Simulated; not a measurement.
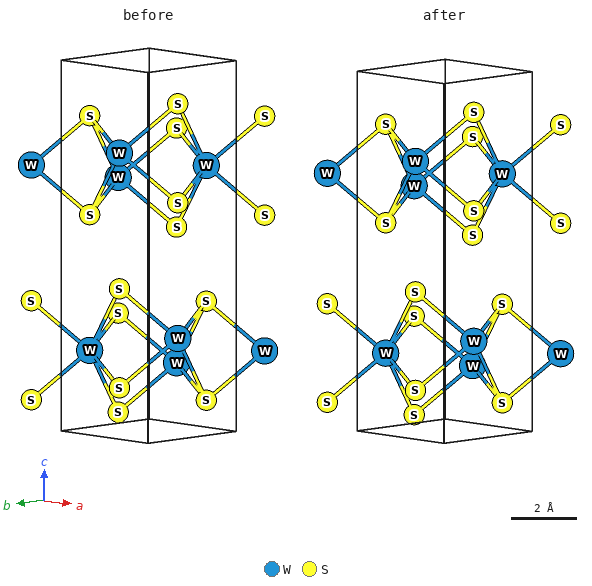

Left: crystalline WS2. Right: the same structure after one change, at the same scale. The picture is a ball-and-stick view of the cell of the calculation, repeated 2 × 2 × 1 with one cell outlined, seen from a free direction.

All numbers below come from an electronic-structure code, DFT PBEsol+D3(BJ), scalar-relativistic, plane waves, PAW. Set-up: plane-wave cutoff 420 eV; k-point mesh 12 × 12 × 4; occupations gaussian; smearing width 0.02 eV; no spin polarisation.

What distinguishes the right structure from the left one?

Strain along c alone, −3.0 %, is applied. The other axes are held and the atoms relaxed.

How do the computed properties respond?

Cell: a = b unchanged at 3.115 Å, c 11.777 → 11.423 Å (−3.0 %). Volume −3.0 %. The largest moves relative to the cell, 0.040 Å, are those of S atoms. Largest moves by element: S 0.040 Å, W 0.001 Å. Some distances before and after: S–W 2.389 → 2.384 Å. The space group stays P6_3/mmc (No. 194). It costs 5.4 meV per atom. Pressure: 0.0 GPa before, 1.7 GPa after. The principal stresses (compression positive) are 3.9 GPa along c and 0.7 GPa across it.

Wall-clock times with 6 atoms in the input, where recorded: PBEsol+D3(BJ) single point, 12 s; PBEsol+D3(BJ) relaxation, 45 s. They ran on one thread of Arm Neoverse V1. Each time covers all that its run computed. The hosts were shared, and the program was a development build.
